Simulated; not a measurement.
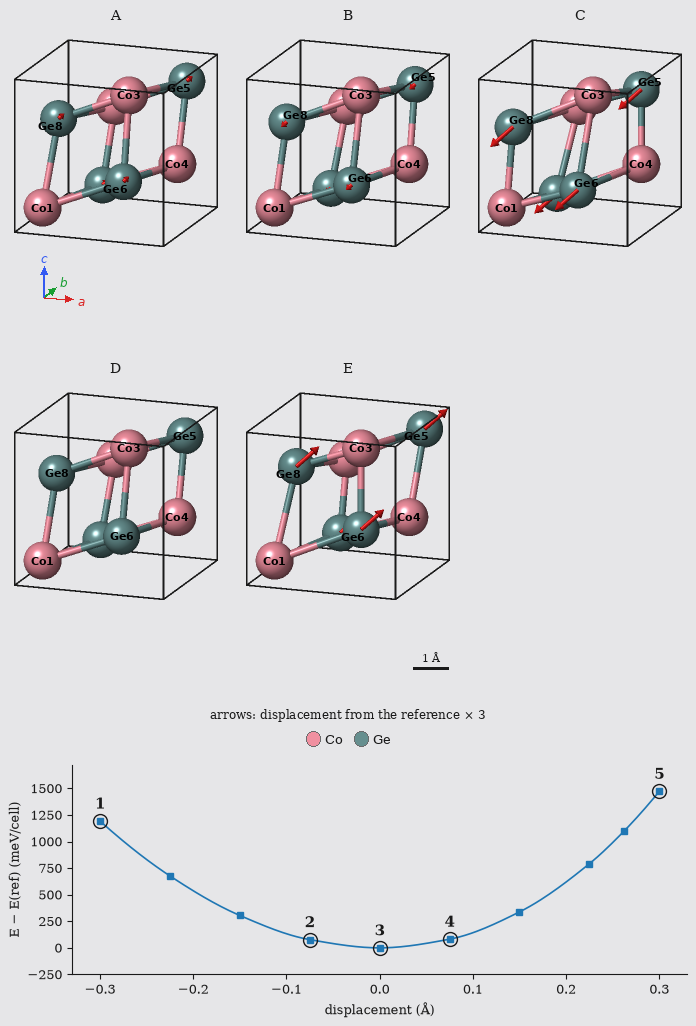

A scan of a crystal of CoGe (P2_13): the whole Ge sublattice is shifted rigidly, towards the nearest copy of atom 1 (Co) at 2.360 Å, all else fixed. The frames are shuffled; the numbered points of the plot belong to them. The picture is a ball-and-stick view of the cell of the calculation, seen slightly off an axis. Red arrows: displacements from the reference.

These are results of DFT PBEsol, scalar-relativistic, plane waves, PAW, not measurements. (plane-wave cutoff 420 eV; k-point mesh 10 × 10 × 10; occupations gaussian; smearing width 0.15 eV; no spin polarisation). Energies (free energies at the smearing named) are counted from the relaxed crystal.

Which frame belongs to which numbered point?

Point 1 is frame C (the displacement −0.30 Å, 1193 meV/cell); 2 is frame B (the displacement −0.075 Å, 78 meV/cell); 3 is frame D (the displacement 0.00 Å, 0 meV/cell); 4 is frame A (the displacement 0.075 Å, 82 meV/cell); 5 is frame E (the displacement 0.30 Å, 1472 meV/cell). Of the computed points the lowest is at the displacement 0.00 Å, 0 meV/cell. The curvature at zero is about 29 eV/Å² per cell. The well is lopsided: at ±0.3000 Å the energy is 1.2 times higher on the positive side. At the highest point the shortest interatomic distance is 2.06 Å, against 2.36 Å in the reference. The distortion takes the space group from P2_13 to R3.

Limits of the set-up: an element that often carries a moment was run without spin polarisation.

Cost: 10 of the runs behind this (PBEsol single point; inputs of 8 atoms) needed 26 to 36 s of wall time each (median 27 s), on 2 threads of Arm Neoverse V1 or Intel Xeon 6975P-C (Granite Rapids). Launch command: `dft run input.yaml --threads 2 --pin off --max-ram 5120MiB --backend cpu --events-out ev --progress --plain --runs-dir out`. The hosts were shared, and the program was a development build.
